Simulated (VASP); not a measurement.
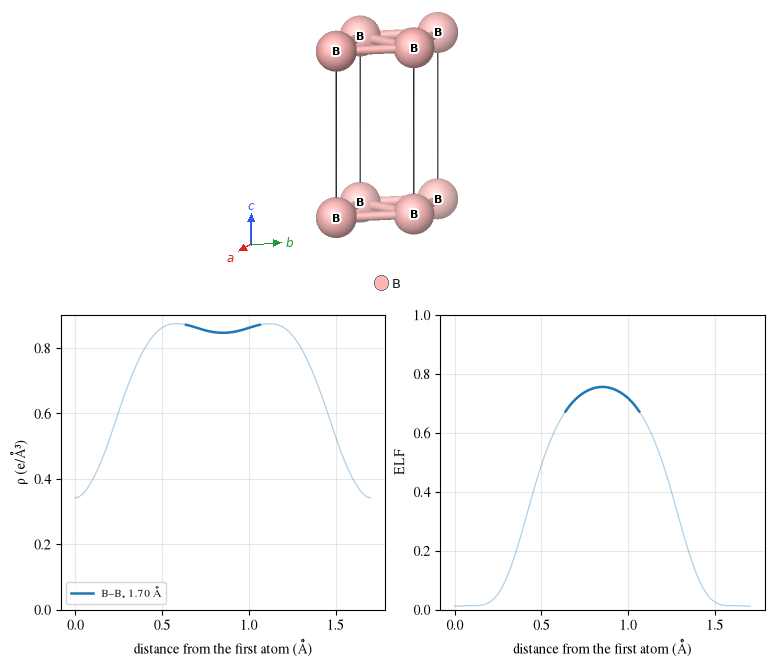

B. Valence charge density (pseudo) and electron localisation function along straight lines between neighbouring atoms. Thin, pale parts lie inside the atomic spheres. The structure is drawn too.

Space group P6/mmm; a structure from a database of computed crystals, not necessarily the ambient phase; computed pressure about 3 GPa in this cell.

Theory: Kohn-Sham DFT of a periodic cell, PBE, VASP PAW PBE potentials, recommended in VASP 6.6.1.

The density is the valence pseudo-density of a PAW calculation; it isn't the true density close to the nuclei.

```yaml
crystal:
  lattice:
    - [1.70243, 0.00000, 0.00000]
    - [-0.85122, 1.47435, 0.00000]
    - [0.00000, 0.00000, 3.63542]
  atoms:
    - { symbol: B, position: [0.00000, 0.00000, 0.00000] }
```

**What can be read from the curves?**

B–B (1.70 Å): ρ at the midpoint is about 0.85 e/Å³; the ELF peaks at about 0.75 between the atoms.

Timing: the PBE single point behind this took 6.4 s of wall time on one MPI rank of AMD EPYC 9R14 (Zen 4). The command was `mpirun -np 1 vasp_std > vasp.out`. The host was shared with other jobs, which can slow a run.
